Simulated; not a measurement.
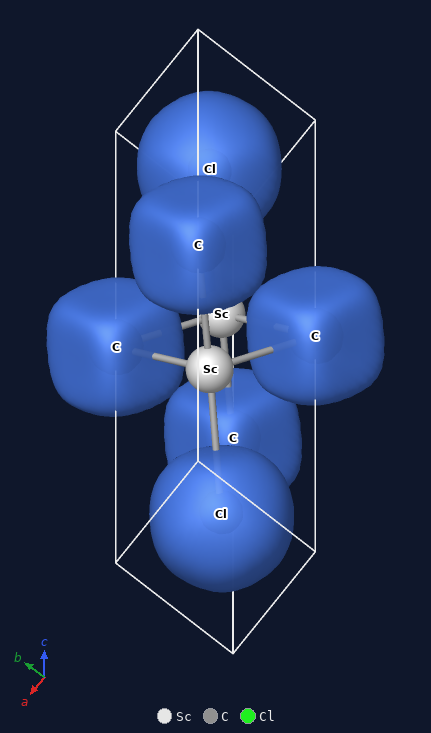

Figure. Sc$_{2}$CCl$_{2}$. Isosurface of the ELF at 0.65 (blue), seen at an oblique angle. Only the valence region is drawn (cores and ρ < 0.01 e/Å³ removed). Sticks mark near contacts.

Space group P-3m1; a cell that goes back to a database of computed crystals (as listed there, or changed since), not necessarily the ambient phase; started from the database structure prototype, which need not be the ambient phase.

All numbers below come from an electronic-structure code, DFT, r2SCAN+rVV10, plane waves, PAW.

```xyz
5
Lattice="3.4272 0.0000 0.0000 -1.7136 2.9681 0.0000 0.0000 0.0000 8.8655" Properties=species:S:1:pos:R:3 pbc="T T T"
Sc    1.7136    0.9893    5.6605
Sc    0.0000    1.9787    3.2050
C     0.0000    0.0000    4.4327
Cl    1.7136    0.9893    1.5438
Cl    0.0000    1.9787    7.3217
```

What do the ELF domains correspond to?

The surface consists of one region wrapped around C (its valence shell) and two regions wrapped around Cl (the valence shell of each), counted in one cell of 5 atoms. Regions shared between cells count once. Profiles from the grid: Sc–C (2.33 Å): the ELF peaks at about 0.80 in the valence shell of C, 0.7 Å from its nucleus, and is about 0.25 at the midpoint. Sc–Cl (2.58 Å): the ELF peaks at about 0.85 in the valence shell of Cl, 0.8 Å from its nucleus, and is about 0.30 at the midpoint.

Metal or insulator at this level of theory?

It is gapped, with a Kohn–Sham gap of 1.1 eV at the computed k-points, an upper bound to the gap of this method.

The r2SCAN+rVV10 relaxation behind this (5 atoms in its input) needed 77 s of wall time on 2 threads of Arm Neoverse V2, with a peak memory of 0.84 GiB. Command: `dft run input.yaml --threads 2 --pin off --max-ram 2211MiB --backend cpu --events-out ev --progress --plain --runs-dir out`. The host was shared, so the time is rough. The program was a development build.
